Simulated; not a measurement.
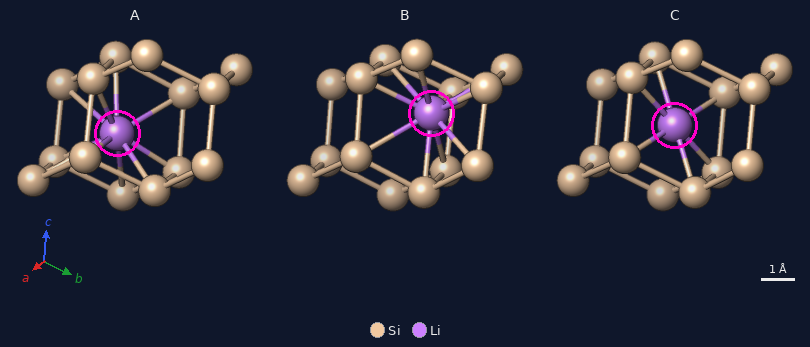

3 geometries from a converged minimum-energy path of a defect cell of composition LiSi32 (33 atoms in the cell), shuffled. A ball-and-stick model of the atoms within 4.2 Å of the middle of the path, seen slightly off an axis. The moving atom is ringed, with any periodic copies. Bonds to atoms that aren't drawn are left out.

Theory: DFT PBE, scalar-relativistic, plane waves, PAW. Run with plane-wave cutoff 420 eV; k-point mesh 2 × 2 × 2; Gaussian smearing 0.02 eV; 5 movable images; climbing image.

> Which of them lies highest in energy?

C. In order along the path, whose images run from 0 to 6: B (image 0, 0.00 eV), C (image 3, +0.58 eV), A (image 5, +0.16 eV). The Li atom travels furthest, 2.37 Å from end to end, along [−1 −1 −1], on a straight line. At the highest image its nearest neighbour (Si) is 2.36 Å away, against 2.45 Å at the start, and the surrounding atoms stand up to 0.05 Å off the mean of their end positions.

Run time: a run of the PBE path search behind this (33 atoms in its input) needed 88 s of wall time on 4 threads of Intel Xeon 6975P-C (Granite Rapids), with a peak memory of 2.8 GiB. The host was shared with other jobs. The program was a development build.
